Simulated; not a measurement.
```
Co Pt O
1.0
     2.85772    0.00000    0.00000
    -1.42886    2.47486    0.00000
     0.00000    0.00000   18.39985
Co Pt O
3 3 6
Direct
  0.00000 0.00000 0.43193
  0.66667 0.33333 0.75621
  0.33333 0.66667 0.10766
  0.00000 0.00000 0.91835
  0.66667 0.33333 0.26980
  0.33333 0.66667 0.59407
  0.00000 0.00000 0.80942
  0.66667 0.33333 0.16087
  0.33333 0.66667 0.48514
  0.00000 0.00000 0.05445
  0.66667 0.33333 0.37873
  0.33333 0.66667 0.70300
```

Space group P3m1; a cell that goes back to a database of computed crystals (as listed there, or changed since), not necessarily the ambient phase; not relaxed (largest force 1.6 eV/Å); computed pressure about −3 GPa in this cell; computed without spin polarisation; Hubbard U of 3.32 eV on Co d only.

These are results of DFT PBE+U, scalar-relativistic, plane waves, PAW, not measurements.

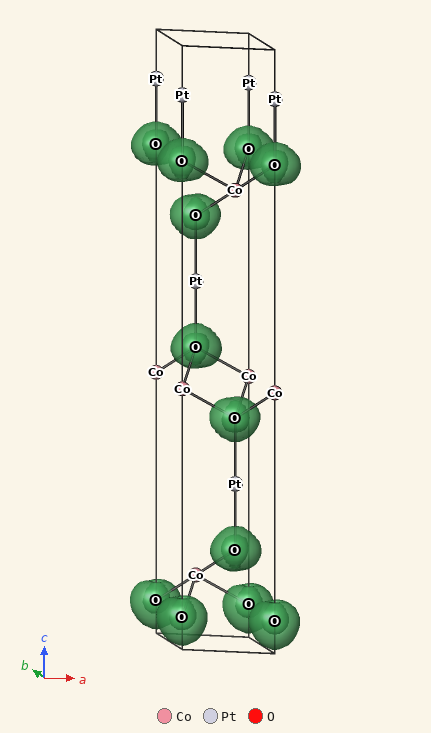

CoPtO2. Isosurface of the electron localisation function at 0.75 (green), seen slightly off an axis. Core shells and regions of very low density are left out. Sticks mark near contacts.

Core electrons are frozen (PAW), and the valence fields are smoothed inside the atomic spheres.

Q: Where are the electrons localised?

A: The surface consists of six regions wrapped around O (the valence shell of each), counted in one cell of 12 atoms. Any copies at cell faces, edges or corners count once. Profiles from the grid: Co–O (1.92 Å): the ELF peaks at about 0.85 in the valence shell of O, 0.6 Å from its nucleus, and is about 0.20 at the midpoint (no shared electron pair shows on this line). Pt–O (2.00 Å): the ELF peaks at about 0.85 in the valence shell of O, 0.6 Å from its nucleus, and is about 0.20 at the midpoint.

Q: Does the calculation make it a metal, or give it a gap?

A: It has no gap at the Fermi level in this calculation; for some compounds with open d or f shells that is a failure of the functional, or of the magnetic order tried, and not a property.

Timing: a run of the PBE+U single point behind this (12 atoms in its input) took 3 min (wall time) on 2 threads of Intel Xeon Platinum 8259CL (Skylake/Cascade Lake), with a peak memory of 1.5 GiB. The command was `dft run input.yaml --threads 2 --pin off --max-ram 5120MiB --backend cpu --events-out ev --progress --plain --runs-dir out`. The host was shared, and the program was a development build.
